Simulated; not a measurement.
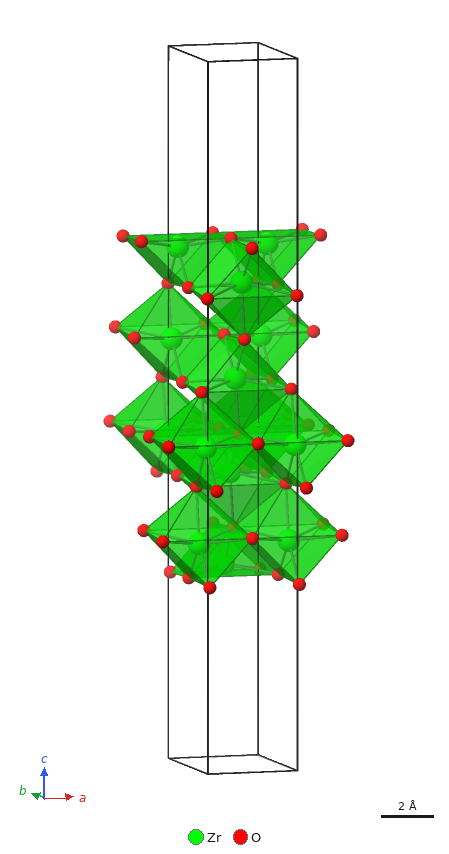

Structure drawing (polyhedral), viewed from the side at a slight tilt. The edges of the simulation cell are marked. Some neighbours outside the box are added.

ZrO2, a = 3.60 Å, b = 5.23 Å, c = 27.61 Å, α = 90.00°, β = 90.00°, γ = 90.00°.

Computational set-up: unnamed code, DFT r2SCAN, scalar-relativistic, plane waves, PAW, a 500 eV plane-wave basis, k-point mesh 7×5×1, Gaussian smearing of 0.05 eV, no spin polarisation.

What does the calculation say: metal or gapped?

Answer. An insulator at this level, with a gap of 4.03 eV on the k-mesh (the true edges may lie between mesh points, so the gap can be somewhat smaller).

Origin of the cell: a structure based on an entry of the Crystallography Open Database, from which, or from its relaxed cell, a slab was cut. The atoms were relaxed in a fixed cell with DFT r2SCAN, scalar-relativistic, plane waves, PAW.

The r2SCAN relaxation behind this (24 atoms in its input) needed 23 min of wall time on 2 threads of Intel Xeon Platinum 8488C (Sapphire Rapids), with a peak memory of 2.5 GiB. The host was shared, so the time is rough. The program was a development build.
